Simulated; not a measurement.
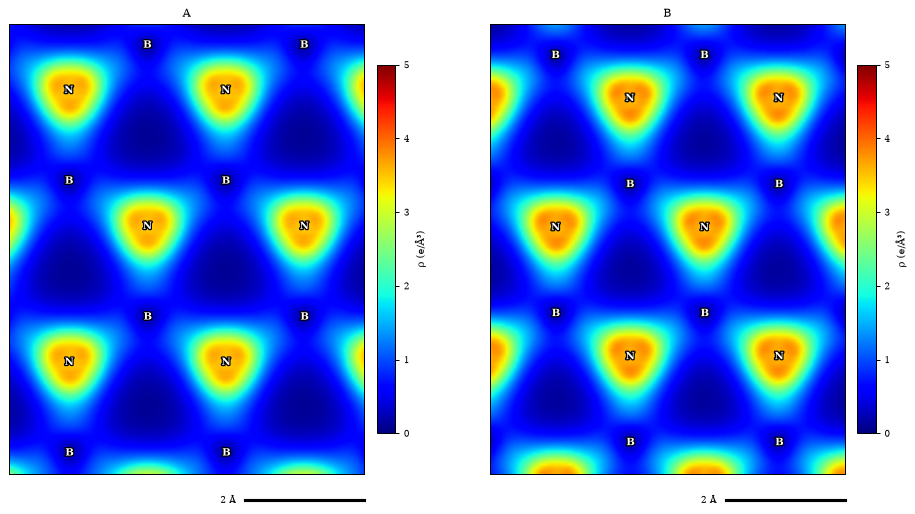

BN. The valence electron density of two cells that differ in size, on the (101) plane of each (indices in the axes of the calculation cell), at one length scale and on one colour scale: A has 10.4 Å³ an atom and B 8.9.

All numbers below come from DFT, r2SCAN, plane waves, PAW.

The density is the valence pseudo-density of a PAW calculation; it isn't the true density close to the nuclei.

What changes from the larger cell to the smaller?

Answer. From the larger cell to the smaller, the shortest B–N contact goes from 1.52 to 1.44 Å, and the density at its midpoint from 1.6 to 1.9 e/Å³; the pressure goes from −29 to 0.7 GPa; the Kohn–Sham gap goes from 3.9 eV to 3.9 eV.

Run times: of two timed runs behind this (r2SCAN single point; inputs of 2 atoms), the shorter took 4.8 s of wall time and the longer 4.9 s, on 4 threads of Arm Neoverse V1. The hosts were shared, so the times are rough. The program was a development build.
